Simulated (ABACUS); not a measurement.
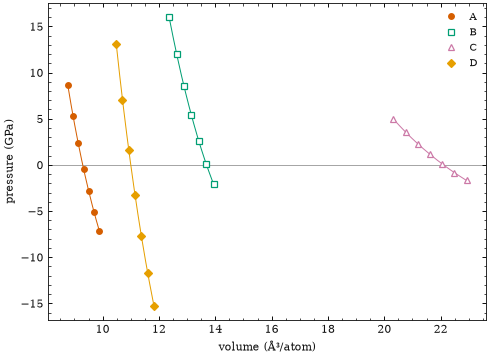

The plot gives the computed pressure against volume, with one curve for each compound, for HfO₂, Mg₂Ge, PbO₂ and ZrH₂ (all in space group Fm-3m (No. 225)). The labels are replaced by letters.

Method: DFT in plane waves or numerical atomic orbitals with pseudopotentials, no spin polarisation; energies at scaled volumes of the given cell, shape and fractions fixed, counted from the fit's minimum, third-order Birch-Murnaghan fit (ABACUS 3.10.1). Level: PBE.

- occupations: Fermi–Dirac
- smearing width: 0.05 eV
- potentials: PseudoDojo NC SR 0.4.1 PBE standard

**Which letter stands for which compound?**

A: ZrH2; B: PbO2; C: Mg2Ge; D: HfO2.

Keep in mind: home made orbitals (ZrH2, PbO2, HfO2); spin-orbit coupling left out, heavy elements (PbO2).

Timing: 32 timed runs behind this (PBE equation of state; inputs of 3 atoms) took 4.7 to 76 s of wall time each (median 8.8 s), on 4 MPI ranks of AMD EPYC 7B13 (Zen 3) or Intel Xeon Platinum 8488C (Sapphire Rapids). The hosts were shared, so the times are rough.
